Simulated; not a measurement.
System: CoPdO₂, space group R-3m, 4 atoms in the cell.

```cif
data_structure
_symmetry_space_group_name_H-M 'R-3m:H'
_symmetry_Int_Tables_number 166
_cell_length_a 2.8486
_cell_length_b 2.8486
_cell_length_c 17.9024
_cell_angle_alpha 90.000
_cell_angle_beta 90.000
_cell_angle_gamma 120.000
_cell_volume 125.80
loop_
_atom_site_label
_atom_site_type_symbol
_atom_site_symmetry_multiplicity
_atom_site_Wyckoff_symbol
_atom_site_fract_x
_atom_site_fract_y
_atom_site_fract_z
_atom_site_occupancy
Pd1 Pd 3 a 0.00000 0.00000 0.00000 1
Co1 Co 3 b 0.33333 0.66667 0.16667 1
O1 O 6 c 0.00000 0.00000 0.11215 1
```

Method: DFT with PBE, PAW plane waves, U = 6.21 eV, J = 0.56 eV on Co d; U = 4.39 eV, J = 0.52 eV on Pd d, spin-polarised, 7×7×7 k mesh, 420 eV cutoff, Fermi-Dirac smearing of 0.1 eV.

What does the calculation give for the electronic structure?

It is a metal. The density of states at the Fermi level isn't well fixed here: it changes fast, and within 0.3 eV it runs from 0.43 to 1.2 per eV and cell. By projected weight, the states within 0.3 eV of the Fermi level are Pd (60 %) and O (30 %). The two spin channels differ: the cell has a net moment of 0.2 μB, with spin down in the majority.

Some starting moments didn't survive the run. The cell is at 5 GPa in this functional.

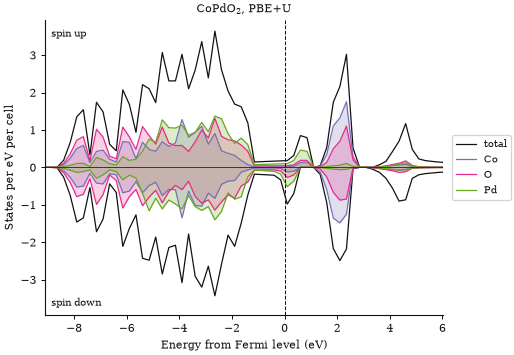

Density of states. Energies are counted from the Fermi level. The partial curves are projected on Löwdin-orthogonalised atomic shells. Spin-down states are drawn negative.

The run behind this (4 atoms in its input) took 3.1 min of wall time on one thread (processor not recorded). The program was a development build.
